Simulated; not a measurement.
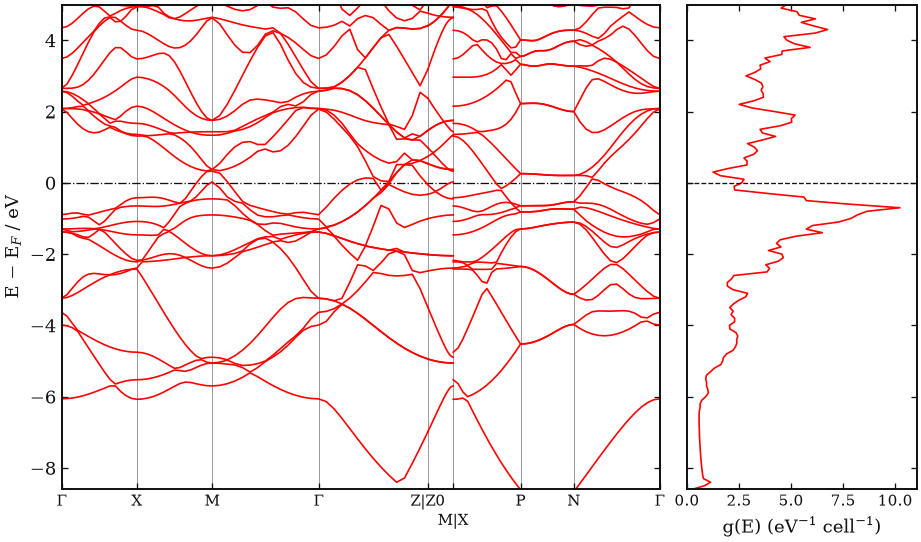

Band structure and density of states. Energies are counted from the Fermi level.

Question: Which of these calculations gave it?
A. Si₇Ge, space group P1 (No. 1), 16 atoms in the cell; PBE
B. Hf₂Si, space group I4/mcm (No. 140), 6 atoms in the cell; PBEsol
C. Rh, space group Fm-3m, 1 atom in the cell; PBEsol

Answer: B. A metal: 3 bands cross the Fermi level along this path. The last band that the electron count would fill rises to 0.62 eV above the Fermi level between Γ and Z, leaving holes there, and the next band dips to 0.16 eV below it between X and P, holding electrons: an overlap of 0.78 eV. At Γ the nearest levels lie 0.89 eV below and 2.07 eV above the Fermi level. A body-centred tetragonal lattice: the path Γ–X–M–Γ–Z|Z0–M|X–P–N–Γ runs through the special points of its Brillouin zone.

DFT PBEsol, scalar-relativistic, plane waves, PAW, no spin polarisation, 10×10×10 k mesh, 420 eV cutoff.

Spin-orbit coupling is left out, which matters for Hf.

Wall times: PBE single point (16 atoms), 58 s on 4 threads; PBEsol single point (2 runs), 18 s to 2.6 min each on one thread. They ran on various AMD EPYC and Arm Neoverse processors. Each time covers all that its run computed. The hosts were shared, and the program was a development build.
